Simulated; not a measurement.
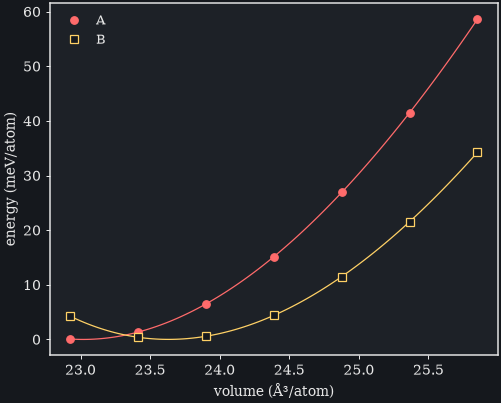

The figure compares two calculations of the energy against volume, each curve from its own zero. The first is for SnS, space group Fm-3m (No. 225).

The cell holds 2 atoms.

Method: plane-wave DFT, no spin polarisation; energies at scaled volumes of the given cell, shape and fractions fixed, counted from the fit's minimum, third-order Birch-Murnaghan fit. Level: LDA.

k mesh 8×8×8; occupations Fermi–Dirac; smearing width 0.05 eV; potentials built-in PAW; wave cutoff 420 eV; density cutoff 1680 eV.

In the second, the level changes from LDA to PBEsol.

Which of A and B is the second calculation, and what did the change do?

Answer. B. The equilibrium volume rises from 23.02 to 23.63 Å³/atom (+2.6 %) and the bulk modulus falls from 65.7 to 61.3 GPa (−6.7 %).

V0 and the bulk modulus come from third-order Birch–Murnaghan fits.

Time and hardware: 16 timed runs behind this (inputs of 2 atoms) took 0.64 to 5.7 s of wall time each (median 0.7 s), on 2 threads of Arm Neoverse V2. The hosts were shared with other jobs. The program was a development build.
